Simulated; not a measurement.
## Geometry relaxation of Ni (part 1 of 2)

- system: Ni (P-3m1, 2 atoms in the cell)
- method: DFT PBE, scalar-relativistic, plane waves, PAW, spin-polarised

The structure derives from an entry of the Crystallography Open Database. It belongs to a series of runs on one base structure; here: 2 of 2 H taken out, relaxed. Figures and captions count atoms from 1; the log counts them from 0 in places.

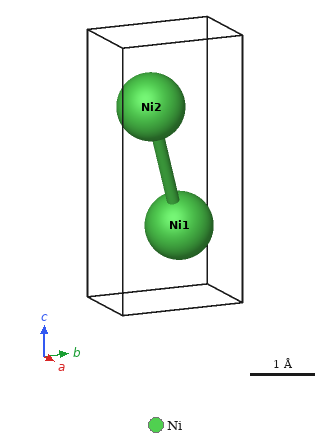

The input geometry (ball-and-stick view of the cell of the calculation, seen slightly off an axis; atoms are numbered from 1 in the order of the input). An atom can appear more than once, as a periodic image. Near neighbours in the periodic cell (some may lie outside the picture): Ni has 12 Ni at 2.52 to 2.63 Å.

Summary

```csv
quantity,value
outcome,converged
space group (tolerance 0.01 Å),P-3m1 (164) → P6₃/mmc (194)
electrons treated,36
free energy,−11679.4070 eV
Fermi energy,18.123 eV
gap on the k-point mesh,none (metallic)
net moment of the cell,1.42 μB
integrated absolute moment,1.59 μB
pressure,0.07 GPa
final volume,21.87 Å³
largest force (length of the vector) at the end,0.001 eV/Å
final cell,"a = 2.489 Å, b = 2.489 Å, c = 4.074 Å, α = 90.00°, β = 90.00°, γ = 120.00°"
hardware,"2 threads of Intel Xeon (Sapphire Rapids), 16 GiB of memory available, shared host"
wall time,14 s (CPU time 26 s)
peak memory,0.42 GiB
```

Input file
```yaml
crystal:
  lattice:
    - [2.5501180219, 0.0, 0.0]
    - [-1.275059011, 2.2084669896, 0.0]
    - [0.0, 0.0, 4.2243139084]
  atoms:
    - { symbol: Ni, position: [0.3333333333, 0.6666666667, 0.2586321155], spin: 0.84 }
    - { symbol: Ni, position: [0.6666666667, 0.3333333333, 0.7413678845], spin: 0.84 }
basis:
  ecutwfc: 420
kpoints:
  mp_grid: { grid: [12, 12, 4] }
hamiltonian:
  xc: pbe
scf:
  occupations: { method: gaussian, width: 0.1 }
output:
  forces: true
  stress: true
  eigenvalues: true
  populations: true
magnetization:
  spin_polarized: true
relax:
  adjacent_minimum: "off"
  f_tol: 0.0325
  max_steps: 70
  cell: { stress_tol: 0.24 }
```

Command:
```bash
dft run input.yaml --threads 2 --pin off --max-ram 5120MiB --backend cpu --events-out ev --progress --plain --runs-dir out
```

Output
```
Engine: dft, x86_64-unknown-linux-gnu
Pseudopotentials: kind: paw
Pseudopotential: Ni, paw, valence charge 18, recommended cutoff 420 eV (normal), Ni.paw
Functional definition: PBE
  parameter kappa = 0.804
  parameter beta = 0.06672455060314922
  exchange = pbe_x(kappa = kappa, mu = beta*pi^2/3)
  correlation = pbe_c(beta = beta)
Crystal: 2 atoms, lattice volume = 23.791 Å³
Basis set: ecut = 420 eV, 465 PW (Γ), exchange–correlation on 36×36×60 points (8 copies of the dense FFT grid, shifted against one another)
Bands: 23, of which v1, the nominal top of the filled ones, is band 18 counted from 1 (17 counted from 0)
Symmetry: 12 space group operations
Space group: P-3m1 (ITA 164), of the structure as read, at distance tolerance 2.9e-5 Å
Magnetic group: BNS 164.85 (UNI 1315), of the structure as read, at distance tolerance 2.9e-5 Å
k-points: 69 of 576
Non-local potential: Ni, projectors of the file, l = 0: 3, l = 1: 2, l = 2: 3, l = 3: 1
PAW form: soft (Blöchl's): semilocal exchange-correlation on the pseudo side does not see the compensation charge
PAW one-centre angular grid: Ni, 590 points (default); XC on 64 Gauss nodes
Initial density: superposition of atomic densities (chi_scale 0.1, normalization cell)
Starting moments: Σ|m| = 1.68 μB on 2 of 2 sites
Initial wavefunctions: pseudopotential atomic-orbital guess
Functional: x = pbe(κ = 0.804, μ = 0.2195149727645171), c = pbe(β = 0.06672455060314922)
iter 1 solved again at ethr=1.63e-3 eV; its pass at ethr=3.10e-3 eV (dr2=5.85e-1 eV) is discarded
SCF iter   1: F=—  HF=-11677.782047 eV  |F-HF|=—  |Δ(HF+E_count)|=         —  Δρ=5.35e-2 (↑9.62e-3 ↓5.35e-2)  dr2=5.85e-1  dr2_m=1.25e-1  M=1.721 μB ∫|m|=1.811 μB  β_m=0.30  ethr=1.63e-3  ⟨swp⟩=1.0  Hψ=15743  notcnv=0
Mixer restart at iter 1: flushing history
preconditioner: auto → none  [metal: Δε(μ)=0.011 eV  Ē_g=8.795 eV  σ=0.100 eV  W_gap=0.06  n_scr=8 (ndim 8)  ℏωp=34.0 eV  f_vac=0.000  D(μ)=3.59/eV (n_scr^D=54)  sad-step TF]
SCF iter   2: F=—  HF=-11677.839993 eV  |F-HF|=—  |Δ(HF+E_count)|=   5.79e-2  Δρ=2.35e-2 (↑2.35e-2 ↓9.00e-3)  dr2=5.38e-2  dr2_m=3.95e-2  M=1.630 μB ∫|m|=1.761 μB  β_m=0.31  ethr=1.62e-3  ⟨swp⟩=2.1  Hψ=4901  notcnv=0
SCF iter   3: F=—  HF=-11678.350116 eV  |F-HF|=—  |Δ(HF+E_count)|=         —  Δρ=1.51e-2 (↑1.51e-2 ↓7.90e-3)  dr2=4.54e-2  dr2_m=6.21e-3  M=1.541 μB ∫|m|=1.698 μB  β_m=0.31  ethr=1.49e-4  ⟨swp⟩=2.4  Hψ=6202  notcnv=0  defer=9
Mixer restart at iter 3: flushing history
SCF iter   4: F=—  HF=-11678.728782 eV  |F-HF|=—  |Δ(HF+E_count)|=   3.79e-1  Δρ=7.86e-3 (↑7.86e-3 ↓7.60e-3)  dr2=2.18e-2  dr2_m=2.24e-3  M=1.492 μB ∫|m|=1.667 μB  β_m=0.61  ethr=1.26e-4  ⟨swp⟩=2.1  Hψ=5191  notcnv=0  defer=13
SCF iter   5: F=—  HF=-11679.245309 eV  |F-HF|=—  |Δ(HF+E_count)|=   5.17e-1  Δρ=9.27e-3 (↑7.85e-3 ↓9.27e-3)  dr2=4.36e-2  dr2_m=3.87e-4  M=1.444 μB ∫|m|=1.639 μB  β_m=0.81  ethr=6.06e-5  ⟨swp⟩=2.3  Hψ=6175  notcnv=0  defer=33
SCF iter   6: F=—  HF=-11679.320017 eV  |F-HF|=—  |Δ(HF+E_count)|=   7.47e-2  Δρ=1.28e-2 (↑9.83e-3 ↓1.28e-2)  dr2=6.47e-2  dr2_m=6.07e-4  M=1.436 μB ∫|m|=1.641 μB  β_m=0.62  ethr=6.06e-5  ⟨swp⟩=2.1  Hψ=6826  notcnv=0  defer=44
SCF iter   7: F=—  HF=-11679.304116 eV  |F-HF|=—  |Δ(HF+E_count)|=   1.59e-2  Δρ=3.12e-3 (↑2.83e-3 ↓3.12e-3)  dr2=5.02e-3  dr2_m=1.66e-5  M=1.433 μB ∫|m|=1.634 μB  β_m=0.63  ethr=6.06e-5  ⟨swp⟩=2.1  Hψ=5545  notcnv=0  defer=52
SCF iter   8: F=—  HF=-11679.303078 eV  |F-HF|=—  |Δ(HF+E_count)|=   1.04e-3  Δρ=7.37e-4 (↑7.37e-4 ↓4.36e-4)  dr2=1.92e-4  dr2_m=9.52e-6  M=1.432 μB ∫|m|=1.631 μB  β_m=0.54  ethr=1.39e-5  ⟨swp⟩=2.0  Hψ=4338  notcnv=0  defer=53
SCF iter   9: F=—  HF=-11679.302999 eV  |F-HF|=—  |Δ(HF+E_count)|=   7.87e-5  Δρ=3.38e-4 (↑1.02e-4 ↓3.38e-4)  dr2=9.48e-6  dr2_m=1.02e-5  M=1.432 μB ∫|m|=1.630 μB  β_m=0.77  ethr=5.33e-7  ⟨swp⟩=2.1  Hψ=4750  notcnv=0  defer=53
SCF iter  10: F=—  HF=-11679.303031 eV  |F-HF|=—  |Δ(HF+E_count)|=   3.17e-5  Δρ=7.29e-5 (↑5.10e-5 ↓7.29e-5)  dr2=1.86e-7  dr2_m=8.00e-7  M=1.432 μB ∫|m|=1.630 μB  β_m=0.81  ethr=2.63e-8  ⟨swp⟩=2.0  Hψ=4773  notcnv=0  defer=53
SCF iter  11: F=—  HF=-11679.303032 eV  |F-HF|=—  |Δ(HF+E_count)|=   9.00e-7  Δρ=2.81e-5 (↑2.02e-5 ↓2.81e-5)  dr2=1.24e-8  dr2_m=1.26e-7  M=1.432 μB ∫|m|=1.629 μB  β_m=0.88  ethr=5.17e-10  ⟨swp⟩=2.2  Hψ=5445  notcnv=0  defer=53
SCF iter  12: F=—  HF=-11679.303032 eV  |F-HF|=—  |Δ(HF+E_count)|=   1.29e-9  Δρ=7.04e-6 (↑5.03e-6 ↓7.04e-6)  dr2=2.04e-8  dr2_m=5.08e-10  M=1.432 μB ∫|m|=1.629 μB  β_m=0.88  ethr=3.43e-11  ⟨swp⟩=2.1  Hψ=5700  notcnv=0  defer=53
SCF iter  13: F=-11679.303032 eV  HF=-11679.303032 eV  |F-HF|=1.26e-9  |Δ(HF+E_count)|=   8.51e-9  Δρ=1.86e-6 (↑1.43e-6 ↓1.86e-6)  dr2=1.53e-9  dr2_m=1.49e-11  M=1.432 μB ∫|m|=1.629 μB  ethr=3.43e-11  ⟨swp⟩=3.8  Hψ=11053  notcnv=0
SCF 1 converged in 13 iterations: F = -11679.303032 eV  dr2 = 1.53e-9
  greatest PAW one-centre occupation: 1.001 electrons in one spin orbital (limit 2), on the Ni atom at site 1 (counted from 0), in its partial waves of l = 1
relax step   1: F+E_penalty+E_count = -11679.30303156 eV  Δ(F+E_penalty+E_count) = +0.000e0 eV  max|allowed force component| = 4.089e-1 eV/Å  Δτ_max = 0.0000 Å  P = -13.002 GPa  Ω = 23.791 Å³  (13 SCF iters, dr2 threshold 1.00e-7 eV, accepted)
Crystal: 2 atoms, lattice volume = 22.607 Å³
Basis set: ecut = 420 eV, 427 PW (Γ), exchange–correlation on 36×36×60 points (8 copies of the dense FFT grid, shifted against one another)
Initial density: handed on by an earlier stage of this run
Starting moments: Σ|m| = 1.68 μB on 2 of 2 sites; this step starts from the density that it was given
Initial wavefunctions: those handed on with the density
iter 1 solved again at ethr=8.83e-5 eV; its pass at ethr=3.10e-3 eV (dr2=3.18e-2 eV) is discarded
SCF iter   1: F=—  HF=-11679.395867 eV  |F-HF|=—  |Δ(HF+E_count)|=         —  Δρ=7.38e-3 (↑7.10e-3 ↓7.38e-3)  dr2=3.23e-2  dr2_m=3.32e-4  M=1.429 μB ∫|m|=1.614 μB  β_m=0.30  ethr=8.83e-5  ⟨swp⟩=1.0  Hψ=15901  notcnv=0
preconditioner: auto → none  [metal: Δε(μ)=0.008 eV  Ē_g=9.746 eV  σ=0.100 eV  W_gap=0.04  n_scr=8 (ndim 8)  ℏωp=34.9 eV  f_vac=0.000  D(μ)=3.80/eV (n_scr^D=66)]
SCF iter   2: F=—  HF=-11679.384284 eV  |F-HF|=—  |Δ(HF+E_count)|=   1.16e-2  Δρ=1.99e-3 (↑1.61e-3 ↓1.99e-3)  dr2=7.81e-4  dr2_m=1.69e-4  M=1.428 μB ∫|m|=1.612 μB  β_m=0.29  ethr=8.83e-5  ⟨swp⟩=2.1  Hψ=5377  notcnv=0  defer=5
SCF iter   3: F=—  HF=-11679.385041 eV  |F-HF|=—  |Δ(HF+E_count)|=   7.58e-4  Δρ=1.27e-3 (↑7.10e-4 ↓1.27e-3)  dr2=1.08e-4  dr2_m=1.14e-4  M=1.427 μB ∫|m|=1.612 μB  β_m=0.43  ethr=2.17e-6  ⟨swp⟩=2.2  Hψ=5511  notcnv=0  defer=5
SCF iter   4: F=—  HF=-11679.386592 eV  |F-HF|=—  |Δ(HF+E_count)|=   1.55e-3  Δρ=8.36e-4 (↑4.36e-4 ↓8.36e-4)  dr2=1.32e-4  dr2_m=2.74e-5  M=1.426 μB ∫|m|=1.611 μB  β_m=0.45  ethr=2.99e-7  ⟨swp⟩=2.0  Hψ=5502  notcnv=0  defer=5
SCF iter   5: F=—  HF=-11679.387465 eV  |F-HF|=—  |Δ(HF+E_count)|=   8.73e-4  Δρ=6.34e-4 (↑3.29e-4 ↓6.34e-4)  dr2=1.13e-4  dr2_m=9.74e-6  M=1.425 μB ∫|m|=1.610 μB  β_m=0.72  ethr=2.99e-7  ⟨swp⟩=2.6  Hψ=5355  notcnv=0  defer=5
SCF iter   6: F=—  HF=-11679.388380 eV  |F-HF|=—  |Δ(HF+E_count)|=   9.15e-4  Δρ=2.52e-4 (↑7.12e-5 ↓2.52e-4)  dr2=1.39e-5  dr2_m=1.76e-6  M=1.423 μB ∫|m|=1.608 μB  β_m=0.86  ethr=2.99e-7  ⟨swp⟩=2.0  Hψ=5351  notcnv=0  defer=5
SCF iter   7: F=—  HF=-11679.388429 eV  |F-HF|=—  |Δ(HF+E_count)|=   4.91e-5  Δρ=3.83e-5 (↑2.65e-5 ↓3.83e-5)  dr2=4.92e-8  dr2_m=1.88e-7  M=1.423 μB ∫|m|=1.607 μB  β_m=0.93  ethr=3.87e-8  ⟨swp⟩=2.1  Hψ=5811  notcnv=0  defer=5
iter 8 did not close the SCF: its close was put off until two iterations running show no level that it waits for move by more than its bar (scf_convergence_deferred on its scf_iter line)
SCF iter   8: F=-11679.388430 eV  HF=-11679.388430 eV  |F-HF|=2.57e-9  |Δ(HF+E_count)|=   2.48e-7  Δρ=5.60e-6 (↑2.60e-6 ↓5.60e-6)  dr2=4.02e-9  dr2_m=9.36e-10  M=1.423 μB ∫|m|=1.606 μB  β_m=0.92  ethr=1.37e-10  ⟨swp⟩=3.2  Hψ=12639  notcnv=0
iter 9 did not close the SCF: its close was put off until two iterations running show no level that it waits for move by more than its bar (scf_convergence_deferred on its scf_iter line)
SCF iter   9: F=-11679.388430 eV  HF=-11679.388430 eV  |F-HF|=3.19e-9  |Δ(HF+E_count)|=  6.55e-10  Δρ=3.34e-6 (↑2.59e-6 ↓3.34e-6)  dr2=4.15e-9  dr2_m=1.19e-10  M=1.423 μB ∫|m|=1.606 μB  β_m=0.93  ethr=1.12e-11  ⟨swp⟩=2.0  Hψ=9655  notcnv=0
SCF iter  10: F=-11679.388430 eV  HF=-11679.388430 eV  |F-HF|=2.42e-10  |Δ(HF+E_count)|=  6.13e-10  Δρ=9.52e-7 (↑6.28e-7 ↓9.52e-7)  dr2=3.31e-10  dr2_m=1.01e-11  M=1.423 μB ∫|m|=1.606 μB  ethr=1.12e-11  ⟨swp⟩=1.7  Hψ=7886  notcnv=0
SCF 2 converged in 10 iterations: F = -11679.388430 eV  dr2 = 3.31e-10
relax step   2: F+E_penalty+E_count = -11679.38842950 eV  Δ(F+E_penalty+E_count) = -8.540e-2 eV  max|allowed force component| = 2.656e-1 eV/Å  Δτ_max = 0.0185 Å  P = -5.922 GPa  Ω = 22.607 Å³  energy of the carried Pulay correction = +3.671e-4 eV  (10 SCF iters, dr2 threshold 2.00e-7 eV, accepted)
Crystal: 2 atoms, lattice volume = 21.653 Å³
Basis set: ecut = 420 eV, 391 PW (Γ), exchange–correlation on 36×36×60 points (8 copies of the dense FFT grid, shifted against one another)
iter 1 solved again at ethr=9.78e-5 eV; its pass at ethr=3.10e-3 eV (dr2=3.52e-2 eV) is discarded
SCF iter   1: F=—  HF=-11679.413363 eV  |F-HF|=—  |Δ(HF+E_count)|=         —  Δρ=7.60e-3 (↑6.80e-3 ↓7.60e-3)  dr2=3.53e-2  dr2_m=4.92e-4  M=1.423 μB ∫|m|=1.596 μB  β_m=0.30  ethr=9.78e-5  ⟨swp⟩=1.0  Hψ=17721  notcnv=0
preconditioner: auto → none  [metal: Δε(μ)=0.012 eV  Ē_g=10.116 eV  σ=0.100 eV  W_gap=0.07  n_scr=8 (ndim 8)  ℏωp=35.7 eV  f_vac=0.000  D(μ)=3.60/eV (n_scr^D=54)]
SCF iter   2: F=—  HF=-11679.401378 eV  |F-HF|=—  |Δ(HF+E_count)|=   1.20e-2  Δρ=2.24e-3 (↑1.81e-3 ↓2.24e-3)  dr2=1.04e-3  dr2_m=2.46e-4  M=1.422 μB ∫|m|=1.594 μB  β_m=0.30  ethr=9.78e-5  ⟨swp⟩=2.1  Hψ=5169  notcnv=0
SCF iter   3: F=—  HF=-11679.402327 eV  |F-HF|=—  |Δ(HF+E_count)|=   9.49e-4  Δρ=1.56e-3 (↑7.52e-4 ↓1.56e-3)  dr2=1.27e-4  dr2_m=1.57e-4  M=1.421 μB ∫|m|=1.595 μB  β_m=0.40  ethr=2.88e-6  ⟨swp⟩=2.2  Hψ=5399  notcnv=0
SCF iter   4: F=—  HF=-11679.403737 eV  |F-HF|=—  |Δ(HF+E_count)|=   1.41e-3  Δρ=1.05e-3 (↑5.96e-4 ↓1.05e-3)  dr2=1.57e-4  dr2_m=5.13e-5  M=1.420 μB ∫|m|=1.594 μB  β_m=0.45  ethr=3.54e-7  ⟨swp⟩=2.3  Hψ=5154  notcnv=0
SCF iter   5: F=—  HF=-11679.404983 eV  |F-HF|=—  |Δ(HF+E_count)|=   1.25e-3  Δρ=7.20e-4 (↑4.13e-4 ↓7.20e-4)  dr2=1.38e-4  dr2_m=1.19e-5  M=1.419 μB ∫|m|=1.593 μB  β_m=0.72  ethr=3.54e-7  ⟨swp⟩=2.0  Hψ=5224  notcnv=0
SCF iter   6: F=—  HF=-11679.405899 eV  |F-HF|=—  |Δ(HF+E_count)|=   9.16e-4  Δρ=2.72e-4 (↑9.13e-5 ↓2.72e-4)  dr2=1.67e-5  dr2_m=1.70e-6  M=1.418 μB ∫|m|=1.590 μB  β_m=0.86  ethr=3.54e-7  ⟨swp⟩=2.1  Hψ=5342  notcnv=0
SCF iter   7: F=—  HF=-11679.405948 eV  |F-HF|=—  |Δ(HF+E_count)|=   4.85e-5  Δρ=1.09e-4 (↑3.49e-5 ↓1.09e-4)  dr2=2.76e-6  dr2_m=2.92e-7  M=1.417 μB ∫|m|=1.589 μB  β_m=0.93  ethr=4.63e-8  ⟨swp⟩=2.7  Hψ=5554  notcnv=0
SCF iter   8: F=—  HF=-11679.405954 eV  |F-HF|=—  |Δ(HF+E_count)|=   6.30e-6  Δρ=9.02e-6 (↑3.30e-6 ↓9.02e-6)  dr2=3.85e-9  dr2_m=4.16e-9  M=1.417 μB ∫|m|=1.589 μB  β_m=0.91  ethr=7.66e-9  ⟨swp⟩=2.1  Hψ=5367  notcnv=0
SCF iter   9: F=-11679.405954 eV  HF=-11679.405954 eV  |F-HF|=2.52e-9  |Δ(HF+E_count)|=   2.47e-9  Δρ=2.76e-6 (↑2.76e-6 ↓2.76e-6)  dr2=3.57e-9  dr2_m=8.12e-11  M=1.417 μB ∫|m|=1.589 μB  ethr=1.07e-11  ⟨swp⟩=2.3  Hψ=10915  notcnv=0
SCF 3 converged in 9 iterations: F = -11679.405954 eV  dr2 = 3.57e-9
relax step   3: F+E_penalty+E_count = -11679.40595407 eV  Δ(F+E_penalty+E_count) = -1.752e-2 eV  max|allowed force component| = 1.109e-1 eV/Å  Δτ_max = 0.0240 Å  P = +1.999 GPa  Ω = 21.653 Å³  energy of the carried Pulay correction = +6.769e-4 eV  (9 SCF iters, dr2 threshold 2.00e-7 eV, accepted)
Crystal: 2 atoms, lattice volume = 21.865 Å³
iter 1 solved again at ethr=7.32e-6 eV; its pass at ethr=3.10e-3 eV (dr2=2.64e-3 eV) is discarded
```
